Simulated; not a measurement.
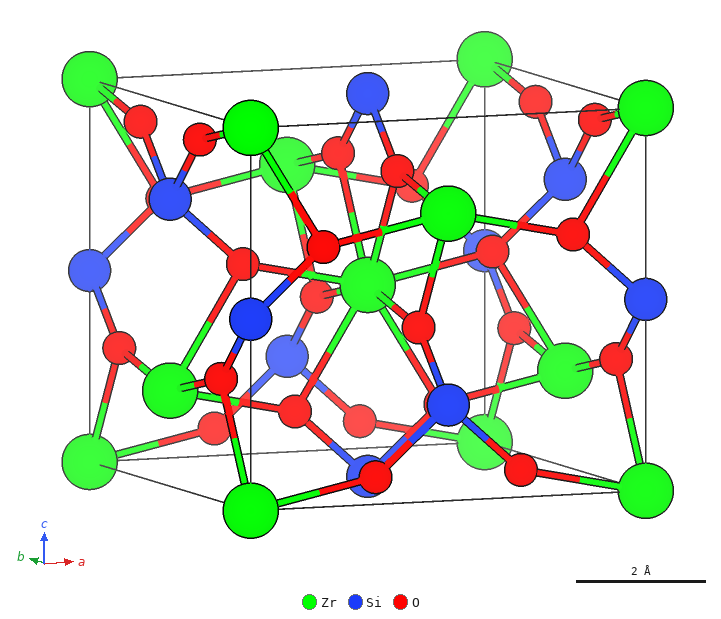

An orthographic ball-and-stick view of the structure, slightly off an axis. The conventional unit cell is drawn as a box.

ZrSiO₄, space group I4_1/amd (No. 141), a = 6.624 Å, b = 6.624 Å, c = 5.989 Å, α = 90.00°, β = 90.00°, γ = 90.00°. The initial geometry was a structure as deposited in the Crystallography Open Database. Earlier steps of the study may have refined or changed the cell and positions. An electronic-structure calculation with the program was run on it.

This one geometry was computed with an electronic-structure code (DFT, plane waves, PAW) at six levels of theory: r2SCAN, HSE06, LDA, dielectric-dependent PBE0 (fraction 1/eps_inf of PBE), PBE with spin-orbit coupling and PBE. It was relaxed beforehand with r2SCAN.

Which level gives the highest pressure at this volume, and what does that say about its equilibrium volume?

Highest: PBE with spin-orbit coupling (5.3 GPa) and PBE (5.3 GPa), which points to the largest equilibrium volume. Lowest, with the smallest volume: LDA (-6.0 GPa). Levels within 0.5 GPa of each other can't be told apart.

How does the band gap change with the level of theory?

LDA: a gap of 4.59 eV, indirect; PBE with spin-orbit coupling: a gap of 4.68 eV, indirect; PBE: a gap of 4.68 eV, indirect; r2SCAN: a gap of 5.24 eV, indirect; HSE06: a gap of 6.45 eV, indirect; dielectric-dependent PBE0 (fraction 1/eps_inf of PBE): a gap of 7.13 eV, indirect.

Collect the results in a table.

| level | cutoff (eV) | k-mesh of the run's cell | gap (eV) | pressure (GPa) |
| --- | --- | --- | --- | --- |
| r2SCAN | 500 | 6×6×6 | 5.24 | 0.0 |
| HSE06 | 420 | 4×4×4 | 6.45 | -1.5 |
| LDA | 420 | 6×6×6 | 4.59 | -6.0 |
| dielectric-dependent PBE0 (fraction 1/eps_inf of PBE) | 420 | 4×4×4 | 7.13 | -1.3 |
| PBE with spin-orbit coupling | 420 | 6×6×6 | 4.68 | 5.3 |
| PBE | 420 | 6×6×6 | 4.68 | 5.3 |

Gaps are taken on the k-mesh, the band path or extra points of each run.

Timing: 6 timed runs behind this (inputs of 12 atoms) needed 4.6 s to 2.8 min of wall time each (median 23 s), on 4 threads of Arm Neoverse V1. Of these: LDA single point, 4.6 s; PBE band structure, 7.3 s; r2SCAN single point, 9.6 s; HSE06 single point, 2.1 min. Launch command: `dft run input.yaml --threads 4 --pin off --max-ram 7372MiB --backend cpu --events-out ev --progress --plain --runs-dir out`. This isn't a like-for-like benchmark. The hosts were shared with other jobs. The program was a development build.
